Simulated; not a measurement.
**BaBiClO2: trial inputs**

The task: vary one input for BaBiClO2 at random, run each variation, and where one fails, undo its changes one group at a time.

Computed with an electronic-structure code (DFT PBE, scalar-relativistic, plane waves, PAW for the reference; the trials change it, as their inputs show, unless a step's input says otherwise).

2 further runs of the same task are left out: 1 that didn't finish, 1 set aside as unsound or not needed.

### 1 The structure to begin with

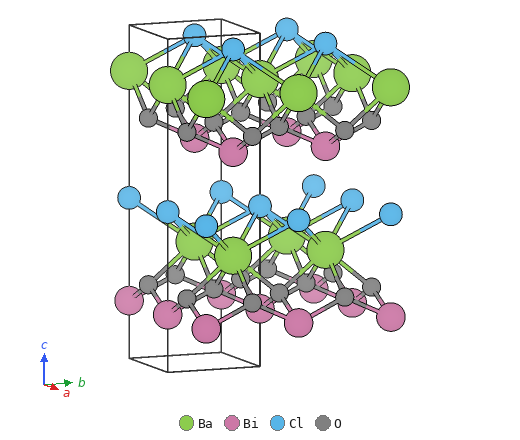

Start, viewed slightly off an axis; barium green, bismuth pink, chlorine blue, oxygen grey. 2×2×1 cells are drawn. Atoms on the faces are drawn again on the opposite ones. The cell drawn here is the conventional one.

Structure file:

```xyz
5
Lattice="-2.0483 2.0483 6.9042 2.0483 -2.0483 6.9042 2.0483 2.0483 -6.9042" Properties=species:S:1:pos:R:3 pbc="T T T"
Ba    0.0000    0.0000   11.9077
Bi    0.0000    0.0000    2.3888
Cl    0.0000    0.0000    6.6442
O     0.0000    2.0483    3.3381
O     2.0483    0.0000    3.3381
```

Source of the structure: the Materials Project (structure only). It is taken as it stands there.

### 2 The reference run

Contents of input.yaml:

```yaml
crystal:
  lattice:
    - [-2.048262, 2.048262, 6.904244]
    - [2.048262, -2.048262, 6.904244]
    - [2.048262, 2.048262, -6.904244]
  atoms:
    - { symbol: Ba, position: [0.862346, 0.862346, 0.0] }
    - { symbol: Bi, position: [0.172994, 0.172994, 0.0] }
    - { symbol: Cl, position: [0.481167, 0.481167, 0.0] }
    - { symbol: O, position: [0.741746, 0.241746, 0.5] }
    - { symbol: O, position: [0.241746, 0.741746, 0.5] }
basis:
  ecutwfc: 420
kpoints:
  mp_grid: { grid: [6, 6, 6] }
hamiltonian:
  xc: pbe
scf:
  occupations: { method: gaussian, width: 0.1 }
output:
  forces: true
  stress: true
  eigenvalues: true
```

Command:

```
dft run input.yaml --threads 1 --pin off --max-ram 1331MiB --backend cpu --events-out ev --progress --plain --runs-dir out
```

Output, cut to the lines that bear on the results:

```text
Warning: RAYON_NUM_THREADS=1 ignored (pool sized by the plan → 1); use --threads N
[...]
Pseudopotentials: kind: paw
Pseudopotential: Ba, paw, valence charge 10, recommended cutoff 420 eV (normal), Ba.paw
Pseudopotential: Bi, paw, valence charge 15, recommended cutoff 420 eV (normal), Bi.paw
Pseudopotential: Cl, paw, valence charge 7, recommended cutoff 420 eV (normal), Cl.paw
Pseudopotential: O, paw, valence charge 6, recommended cutoff 420 eV (normal), O.paw
Functional definition: PBE
[...]
Crystal: 5 atoms, lattice volume = 115.864 Å³
Basis set: ecut = 420 eV, 2267 PW (Γ), FFT grids on a1+a3, a2+a3, a3, exchange–correlation on 60×60×108 points (8 copies of the dense FFT grid, shifted against one another)
Bands: 27, of which v1, the nominal top of the filled ones, is band 22 counted from 1 (21 counted from 0)
Symmetry: 8 space group operations
Space group: I4mm (ITA 107), of the structure as read, at distance tolerance 4.9e-5 Å
k-points: 30 of 216 (time reversal used)
[...]
SCF iter   1: F=—  HF=-20565.191668 eV  |F-HF|=—  |Δ(HF+E_count)|=         —  Δρ=2.50e-3  dr2=6.51e-3  ethr=1.77e-3  ⟨swp⟩=7.6  Hψ=4355  notcnv=0
[...]
SCF iter   7: F=-20565.191623 eV  HF=-20565.191622 eV  |F-HF|=2.80e-8  |Δ(HF+E_count)|=   6.31e-7  Δρ=5.62e-6  dr2=5.16e-8  ethr=2.27e-10  ⟨swp⟩=5.1  Hψ=4293  notcnv=0
[...]
SCF converged after 7 iterations
Free energy (F): -20565.191623 eV
[...]
E sigma→0 (E₀):  -20565.191623 eV
Fermi energy:    7.105763 eV
[...]
--- Forces (eV/Å), atoms counted from 1 ---
  atom   1  Ba    -0.00000000     0.00000000    -0.24366115
  atom   2  Bi    -0.00000000    -0.00000000     0.12724067
  atom   3  Cl    -0.00000000     0.00000000    -0.05710304
  atom   4  O      0.00000000     0.00000000     0.08677781
  atom   5  O      0.00000000     0.00000000     0.08677781
[...]
--- Stress (GPa, compression-positive) ---
       -1.014751       0.000000      -0.000000
        0.000000      -1.014751       0.000000
       -0.000000       0.000000      -0.857259
  P = ⅓ Tr σ = -0.9623 GPa (-9.623 kbar)
--- Band table (eV; the first three rows and the last of 30) ---
  k-point 0: bands = ["-19.0785", "-15.8091", "-15.7562", "-15.7171", "-15.7171", "-15.5879", "-10.9510", "-9.0919", "-7.6187", "-4.1907", "-4.1907", "-4.0185", "-1.4560", "2.5895", "2.5895", "3.7724", "4.4667", "4.4667", "4.8701", "5.4230", "5.7180", "5.7180", "8.0461", "11.1457", [...]
[...]
```

Wall time 21 s (1 thread of an x86-64 CPU, shared host); peak memory 0.4 GiB.

Result: -4113.0383 eV/atom at zero smearing, pressure -0.96 GPa, largest force 0.244 eV/Å and a gap of 1.61 eV on the mesh.

Settings here are deliberately varied, not converged. Energies are extrapolated to zero smearing. Many trials also carry a cap on SCF cycles, which stays when other changes are undone.

### 3 Trial 1

Edit input.yaml of step 2 so:

```diff
@@ -12,3 +12,4 @@
 basis:
-  ecutwfc: 420
+  ecutwfc: 260
+  ecutrho_ratio: 5
 kpoints:
@@ -16,5 +17,6 @@
 hamiltonian:
-  xc: pbe
+  xc: pbesol
 scf:
-  occupations: { method: gaussian, width: 0.1 }
+  occupations: { method: fixed }
+  max_iter: 60
 output:
```

Command:

```
dft run input.yaml --threads 1 --pin off --max-ram 1331MiB --backend cpu --events-out ev --progress --plain --runs-dir out
```

Output, cut to the lines that bear on the results:

```text
Warning: basis.ecutwfc = 260 eV is below the records' recommended 420 eV, and the density's cutoff is lower with it unless basis.ecutrho_ratio is high enough to keep the records' density cutoff: compare with a run at a higher cutoff
Warning: basis.ecutrho_ratio = 5 (ecutrho = 1300 eV) is below the records' recommended 1680 eV
Warning: RAYON_NUM_THREADS=1 ignored (pool sized by the plan → 1); use --threads N
[...]
Pseudopotentials: kind: paw
Pseudopotential: Ba, paw, valence charge 10, recommended cutoff 420 eV (normal), Ba.paw
Pseudopotential: Bi, paw, valence charge 15, recommended cutoff 420 eV (normal), Bi.paw
Pseudopotential: Cl, paw, valence charge 7, recommended cutoff 420 eV (normal), Cl.paw
Pseudopotential: O, paw, valence charge 6, recommended cutoff 420 eV (normal), O.paw
Functional definition: PBEsol
[...]
Crystal: 5 atoms, lattice volume = 115.864 Å³
Basis set: ecut = 260 eV, 1103 PW (Γ), FFT grids on a1+a3, a2+a3, a3, exchange–correlation on 50×50×90 points (8 copies of the dense FFT grid, shifted against one another)
[...]
Symmetry: 8 space group operations
Space group: I4mm (ITA 107), of the structure as read, at distance tolerance 4.9e-5 Å
k-points: 30 of 216 (time reversal used)
[...]
SCF iter   1: F=—  HF=-20288.394963 eV  |F-HF|=—  |Δ(HF+E_count)|=         —  Δρ=3.45e-2  dr2=6.97e-1  ethr=1.77e-3  ⟨swp⟩=4.8  Hψ=3446  notcnv=0  defer=76
[...]
SCF iter   7: F=-20288.233557 eV  HF=-20288.233557 eV  |F-HF|=8.43e-8  |Δ(HF+E_count)|=   1.53e-6  Δρ=7.14e-6  dr2=8.95e-8  ethr=2.27e-10  ⟨swp⟩=5.9  Hψ=4335  notcnv=0
[...]
SCF converged after 7 iterations
Free energy (F): -20288.233557 eV
[...]
E sigma→0 (E₀):  -20288.233557 eV
Fermi energy:    6.204909 eV
[...]
--- Forces (eV/Å), atoms counted from 1 ---
  atom   1  Ba    -0.00000000     0.00000000    -0.39137835
  atom   2  Bi    -0.00000000     0.00000000     0.66288172
  atom   3  Cl    -0.00000000     0.00000000    -0.12084976
  atom   4  O      0.00000000     0.00000000    -0.07536956
  atom   5  O      0.00000000     0.00000000    -0.07536956
[...]
--- Stress (GPa, compression-positive) ---
       -5.093169      -0.000000      -0.000000
       -0.000000      -5.093169       0.000000
       -0.000000       0.000000      -3.510739
  P = ⅓ Tr σ = -4.5657 GPa (-45.657 kbar)
--- Band table (eV; the first three rows and the last of 30) ---
[... band rows left out ...]
[...]
```

Run time: 10 s. Hardware: 1 thread of an x86-64 CPU, shared host; peak memory 0.36 GiB.

The run converges in 7 SCF iterations on 30 irreducible k-points: pressure -4.57 GPa, largest force 0.663 eV/Å, gap between the k-points 1.52 eV. It warns that the cutoff lies under the recommended one.

### 4 Trial 2

Edit input.yaml of step 2 so:

```diff
@@ -13,4 +13,5 @@
   ecutwfc: 420
+  ecutrho_ratio: 4
 kpoints:
-  mp_grid: { grid: [6, 6, 6] }
+  mp_grid: { grid: [2, 2, 2] }
 hamiltonian:
@@ -18,3 +19,3 @@
 scf:
-  occupations: { method: gaussian, width: 0.1 }
+  occupations: { method: gaussian, width: 0.045 }
 output:
```

Command:

```
dft run input.yaml --threads 1 --pin off --max-ram 1331MiB --backend cpu --events-out ev --progress --plain --runs-dir out
```

Output:

```text
Warning: RAYON_NUM_THREADS=1 ignored (pool sized by the plan → 1); use --threads N
basis.fft_grid_basis auto: the FFT boxes are laid along the combinations [[1, 0, 1], [0, 1, 1], [0, 0, 1]] of the cell's own vectors, 4.097, 4.097 and 7.487 Å long. The dense box has 30×30×54 points. Along the cell's own vectors, as sized, it would have 54×54×54, 3.24 times as many. Of the 8 symmetry operations that the crystal satisfies within crystal.symmetry.tolerance (time reversal apart; of a slab, those that keep its plane) the dense box along the cell's own vectors carries 8, and the one as laid loses 6 of those. basis.fft_grid_basis: typed keeps the cell's own vectors: state it where this run's energies or levels are differenced outside the engine with another run's, or held beside a run that keeps those vectors.
Engine: dft, x86_64-unknown-linux-gnu
Pseudopotentials: kind: paw
Pseudopotential: Ba, paw, valence charge 10, recommended cutoff 420 eV (normal), Ba.paw
Pseudopotential: Bi, paw, valence charge 15, recommended cutoff 420 eV (normal), Bi.paw
Pseudopotential: Cl, paw, valence charge 7, recommended cutoff 420 eV (normal), Cl.paw
Pseudopotential: O, paw, valence charge 6, recommended cutoff 420 eV (normal), O.paw
Functional definition: PBE
  parameter kappa = 0.804
  parameter beta = 0.06672455060314922
  exchange = pbe_x(kappa = kappa, mu = beta*pi^2/3)
  correlation = pbe_c(beta = beta)
Crystal: 5 atoms, lattice volume = 115.864 Å³
Basis set: ecut = 420 eV, 2267 PW (Γ), FFT grids on a1+a3, a2+a3, a3, exchange–correlation on 60×60×108 points (8 copies of the dense FFT grid, shifted against one another)
Bands: 27, of which v1, the nominal top of the filled ones, is band 22 counted from 1 (21 counted from 0)
Symmetry: 8 space group operations
Space group: I4mm (ITA 107), of the structure as read, at distance tolerance 4.9e-5 Å
k-points: 4 of 8
Non-local potential: Ba, projectors of the file, l = 0: 3, l = 1: 2, l = 2: 2, l = 3: 2
Non-local potential: Bi, projectors of the file, l = 0: 2, l = 1: 2, l = 2: 2, l = 3: 2
Non-local potential: Cl, projectors of the file, l = 0: 2, l = 1: 2, l = 2: 2
Non-local potential: O, projectors of the file, l = 0: 2, l = 1: 2, l = 2: 1
PAW form: soft (Blöchl's): semilocal exchange-correlation on the pseudo side does not see the compensation charge
PAW one-centre angular grid: Ba, 194 points (default); XC on 64 Gauss nodes
PAW one-centre angular grid: Bi, 590 points (default); XC on 64 Gauss nodes
PAW one-centre angular grid: Cl, 110 points (default); XC on 64 Gauss nodes
PAW one-centre angular grid: O, 110 points (default); XC on 64 Gauss nodes
Initial density: superposition of atomic densities (neutral atoms: chi_scale 0, normalization atom), corrected by the library's trained network
Initial wavefunctions: pseudopotential atomic-orbital guess
Functional: x = pbe(κ = 0.804, μ = 0.2195149727645171), c = pbe(β = 0.06672455060314922)
SCF iter   1: F=—  HF=-20565.289601 eV  |F-HF|=—  |Δ(HF+E_count)|=         —  Δρ=3.80e-3  dr2=1.04e-2  ethr=1.77e-3  ⟨swp⟩=8.8  Hψ=593  notcnv=0
preconditioner: auto → Resta (q_TF=auto, 2.322 Å⁻¹)  ε∞=3.2  [insulator: Δε(μ)=1.685 eV  Ē_g=15.234 eV  σ=0.045 eV  W_gap=1.00  n_scr=24 (ndim 8)  ℏωp=22.4 eV  f_vac=0.030  D(μ)=0.00/eV (n_scr^D=0)  ε∞_Penn≈3.2]
SCF iter   2: F=—  HF=-20565.287818 eV  |F-HF|=—  |Δ(HF+E_count)|=   1.78e-3  Δρ=1.95e-3  dr2=2.31e-3  ethr=2.35e-5  ⟨swp⟩=2.2  Hψ=234  notcnv=0  defer=2
SCF iter   3: F=—  HF=-20565.287772 eV  |F-HF|=—  |Δ(HF+E_count)|=   4.62e-5  Δρ=8.12e-4  dr2=7.08e-4  ethr=5.25e-6  ⟨swp⟩=2.0  Hψ=168  notcnv=0
automatic band count: iteration 3 solves 26 bands in place of 27: the levels show a gap, and the empty bands left out lie too high to hold charge; the band table lists the bands solved (type scf.n_extra_bands for more)
SCF iter   4: F=—  HF=-20565.287694 eV  |F-HF|=—  |Δ(HF+E_count)|=   7.84e-5  Δρ=2.52e-4  dr2=8.40e-5  ethr=1.61e-6  ⟨swp⟩=2.2  Hψ=166  notcnv=0
SCF iter   5: F=—  HF=-20565.287680 eV  |F-HF|=—  |Δ(HF+E_count)|=   1.34e-5  Δρ=8.66e-5  dr2=1.29e-5  ethr=1.91e-7  ⟨swp⟩=2.2  Hψ=150  notcnv=0
SCF iter   6: F=—  HF=-20565.287689 eV  |F-HF|=—  |Δ(HF+E_count)|=   8.89e-6  Δρ=2.85e-5  dr2=1.63e-6  ethr=2.94e-8  ⟨swp⟩=2.0  Hψ=139  notcnv=0
SCF iter   7: F=-20565.287691 eV  HF=-20565.287691 eV  |F-HF|=7.30e-8  |Δ(HF+E_count)|=   1.77e-6  Δρ=5.70e-6  dr2=7.00e-8  ethr=2.27e-10  ⟨swp⟩=4.5  Hψ=569  notcnv=0
SCF 1 converged in 7 iterations: F = -20565.287691 eV  dr2 = 7.00e-8
SCF converged after 7 iterations
Free energy (F): -20565.287691 eV
Harris-Foulkes:  -20565.287691 eV  (|F-HF|=7.30e-8)
Internal energy: -20565.287691 eV  (E = F + TS)
E sigma→0 (E₀):  -20565.287691 eV
Fermi energy:    7.106333 eV
--- Per-component energies (eV) ---
  E_band       = -200.868528
  E_kinetic    = 980.000276
  E_local      = -3448.712121  (includes V_loc(G=0)·N_el)
  E_nonlocal   = 745.834665
  E_hartree    = 1252.523349
  E_xc         = -575.089692
  E_vxc        = -591.349778  (∫ρ·V_xc dr)
  E_paw        = -16865.181936  (= ΣΔE_a)
  E_vpaw       = -391.693386  (= ΣTr[D̂ρ^β])
  E_aug_tail   = 0.004564  (compensation charges beyond the density's cutoff)
  E_ewald      = -2654.666797
  E_smearing   = -0.000000  (= −TS)
  E_closure    = -0.000000  (closes the sum)
  Σ components = -20565.287691   (vs F -20565.287691, Δ=0.00e0)
--- Forces (eV/Å), atoms counted from 1 ---
  atom   1  Ba    -0.00000000     0.00000000    -0.14465452
  atom   2  Bi    -0.00000000     0.00000000     0.69564312
  atom   3  Cl     0.00000000    -0.00000000    -0.09957686
  atom   4  O      0.00000000    -0.00000000    -0.22581107
  atom   5  O      0.00000000    -0.00000000    -0.22581107
  max |Σ_I F_I| component: 2.10e-4 eV/Å
--- Stress (GPa, compression-positive) ---
       -0.729088      -0.000000      -0.000000
       -0.000000      -0.729088      -0.000000
       -0.000000       0.000000      -1.611872
  P = ⅓ Tr σ = -1.0233 GPa (-10.233 kbar)
--- Band table (eV) ---
  k-point 0: bands = ["-19.1116", "-15.7529", "-15.6917", "-15.6547", "-15.6547", "-15.5292", "-10.9479", "-9.0986", "-7.6091", "-4.2184", "-4.2184", "-4.0459", "-1.4413", "2.6060", "2.6060", "3.7786", "4.4731", "4.4731", "4.8479", "5.4101", "5.7173", "5.7173", "8.0700", "11.1339", "11.7350", "12.3236"]
  k-point 1: bands = ["-18.9932", "-15.7186", "-15.7186", "-15.6519", "-15.5593", "-15.5491", "-9.9585", "-9.9576", "-7.4215", "-4.4285", "-4.4217", "-4.3738", "-3.8828", "3.5053", "3.7433", "3.7982", "4.2454", "4.4177", "4.5047", "4.5729", "5.5355", "6.2889", "10.4588", "10.4729", "11.2955", "11.6879"]
  k-point 2: bands = ["-19.0507", "-15.7174", "-15.7088", "-15.6534", "-15.6251", "-15.5388", "-10.2650", "-9.8798", "-7.5817", "-4.3452", "-4.1788", "-4.1309", "-2.4695", "2.9609", "3.2799", "3.5653", "4.1957", "4.4328", "4.4907", "5.1209", "5.4464", "5.9721", "9.9903", "10.2214", "11.9473", "12.2326"]
  k-point 3: bands = ["-19.1114", "-15.7530", "-15.6914", "-15.6547", "-15.6547", "-15.5292", "-10.9562", "-9.0986", "-7.5961", "-4.2198", "-4.2198", "-4.0192", "-1.4881", "2.6375", "2.6375", "3.8374", "4.4431", "4.4431", "4.8583", "5.3644", "5.7049", "5.7049", "7.9229", "10.9667", "11.5449", "12.1941"]
```

Wall time 4 s (1 thread of an x86-64 CPU, shared host); peak memory 0.37 GiB.

The run converges in 7 SCF iterations on 4 irreducible k-points: energy 19.2 meV per atom below the reference, pressure -1.02 GPa, largest force 0.696 eV/Å, gap between the k-points 1.63 eV.

### 5 Trial 3

Contents of input.yaml:

```yaml
crystal:
  lattice:
    - [-2.048262, 2.048262, 6.904244]
    - [2.048262, -2.048262, 6.904244]
    - [2.048262, 2.048262, -6.904244]
  atoms:
    - { symbol: Ba, position: [1.610346, 1.044346, 0.267] }
    - { symbol: Bi, position: [0.920994, 0.354994, 0.267] }
    - { symbol: Cl, position: [1.229167, 0.663167, 0.267] }
    - { symbol: O, position: [1.489746, 0.423746, 0.767] }
    - { symbol: O, position: [0.989746, 0.923746, 0.767] }
basis:
  ecutwfc: 420
kpoints:
  mp_grid: { grid: [2, 2, 2] }
hamiltonian:
  xc: pbe
  hubbard:
    sites: [{ species: Cl, l: p, u_eff: 1.5 }]
    projectors: ortho-atomic
scf:
  occupations: { method: gaussian, width: 0.1 }
output:
  forces: true
  stress: false
  eigenvalues: true
```

Command:

```
dft run input.yaml --threads 1 --pin off --max-ram 1331MiB --backend cpu --events-out ev --progress --plain --runs-dir out
```

Output, cut to the lines that bear on the results:

```text
[...]
SCF converged after 9 iterations
Free energy (F): -20565.123280 eV
[...]
E sigma→0 (E₀):  -20565.123280 eV
Fermi energy:    7.083837 eV
[...]
--- Forces (eV/Å), atoms counted from 1 ---
  atom   1  Ba    -0.00000000     0.00000000    -0.14365214
  atom   2  Bi    -0.00000000    -0.00000000     0.72815711
  atom   3  Cl     0.00000000    -0.00000000    -0.12739458
  atom   4  O      0.00000000     0.00000000    -0.22852411
  atom   5  O      0.00000000    -0.00000000    -0.22852411
[...]
--- Band table (eV) ---
  k-point 0: bands = ["-19.1416", "-15.7877", "-15.7279", "-15.6906", "-15.6906", "-15.5641", "-10.9810", "-9.1315", "-7.4486", "-4.2504", "-4.2504", "-4.0667", "-1.4769", "2.5639", "2.5639", "3.3368", "3.9544", "3.9544", "4.8177", "5.3259", "5.6716", "5.6716", "8.0327", "11.1436", [...]
Occupation matrices written to <dir>
```

It took 4.5 s on 1 thread of an x86-64 CPU, shared host; peak memory 0.36 GiB.

The run converges in 9 SCF iterations on 4 irreducible k-points: largest force 0.728 eV/Å, gap between the k-points 1.65 eV. Under a U the state reached may not be the lowest.

### 6 Trial 4

Edit input.yaml of step 2 so:

```diff
@@ -14,7 +14,9 @@
 kpoints:
-  mp_grid: { grid: [6, 6, 6] }
+  mp_grid: { grid: [2, 2, 2] }
 hamiltonian:
-  xc: pbe
+  xc: rpbe
 scf:
-  occupations: { method: gaussian, width: 0.1 }
+  occupations: { method: methfessel_paxton }
+  n_extra_bands: 0
+  max_iter: 77
 output:
```

Command:

```
dft run input.yaml --threads 1 --pin off --max-ram 1331MiB --backend cpu --events-out ev --progress --plain --runs-dir out
```

Output:

```text
Error: inconsistent input (scf.n_extra_bands, scf.occupations.method): n_bands = 22 leaves no empty band above the 22 bands per channel that the deck's 44 electrons occupy, and the occupations search for the Fermi level (a smearing at a finite width, or tetrahedra): a level found among occupied bands alone can fill a metal as an insulator; raise scf.n_extra_bands until at least 23 bands are solved (omitted, it auto-derives to 27) (see scf.n_extra_bands in the input reference)
```

Wall time 0.69 s (1 thread, shared host); peak memory 0.1 GiB.

The program refuses the input.

### 7 Trial 4, with the band count set back

Edit input.yaml of step 6 so:

```diff
@@ -19,3 +19,2 @@
   occupations: { method: methfessel_paxton }
-  n_extra_bands: 0
   max_iter: 77
```

Command:

```
dft run input.yaml --threads 1 --pin off --max-ram 1331MiB --backend cpu --events-out ev --progress --plain --runs-dir out
```

Output, cut to the lines that bear on the results:

```text
Warning: RAYON_NUM_THREADS=1 ignored (pool sized by the plan → 1); use --threads N
[...]
Pseudopotentials: kind: paw
Pseudopotential: Ba, paw, valence charge 10, recommended cutoff 420 eV (normal), Ba.paw
Pseudopotential: Bi, paw, valence charge 15, recommended cutoff 420 eV (normal), Bi.paw
Pseudopotential: Cl, paw, valence charge 7, recommended cutoff 420 eV (normal), Cl.paw
Pseudopotential: O, paw, valence charge 6, recommended cutoff 420 eV (normal), O.paw
Functional definition: RPBE
[...]
Crystal: 5 atoms, lattice volume = 115.864 Å³
Basis set: ecut = 420 eV, 2267 PW (Γ), FFT grids on a1+a3, a2+a3, a3, exchange–correlation on 60×60×108 points (8 copies of the dense FFT grid, shifted against one another)
Bands: 27, of which v1, the nominal top of the filled ones, is band 22 counted from 1 (21 counted from 0)
Symmetry: 8 space group operations
[...]
Free energy (F): -20597.721652 eV
[...]
E sigma→0 (E₀):  -20597.721652 eV
Fermi energy:    7.302628 eV
Step filling:    the computed levels leave a gap of 1.7063 eV = 17.1 smearing widths at the electron count; against every level under it full and every level over it empty, smearing changes F+E_penalty+E_count by +2.40e-31 meV and its σ→0 estimate by -8.57e-30 meV
[...]
--- Forces (eV/Å), atoms counted from 1 ---
  atom   1  Ba    -0.00000000     0.00000000    -0.06087533
  atom   2  Bi    -0.00000000    -0.00000000     0.54363251
  atom   3  Cl     0.00000000     0.00000000    -0.03998023
  atom   4  O      0.00000000     0.00000000    -0.22143891
  atom   5  O      0.00000000     0.00000000    -0.22143891
[...]
--- Stress (GPa, compression-positive) ---
        1.661262      -0.000000      -0.000000
       -0.000000       1.661262       0.000000
       -0.000000       0.000000       0.512131
  P = ⅓ Tr σ = 1.2782 GPa (12.782 kbar)
--- Band table (eV) ---
[... band rows left out ...]
[...]
```

Run time: 4.3 s. Hardware: 1 thread of an x86-64 CPU, shared host; peak memory 0.37 GiB.

The run converges in 7 SCF iterations on 4 irreducible k-points: pressure 1.28 GPa, largest force 0.544 eV/Å, gap between the k-points 1.71 eV. Forces of this functional on these PAW sets can be off by 10 %.

(Continued in part 2 of 2.)
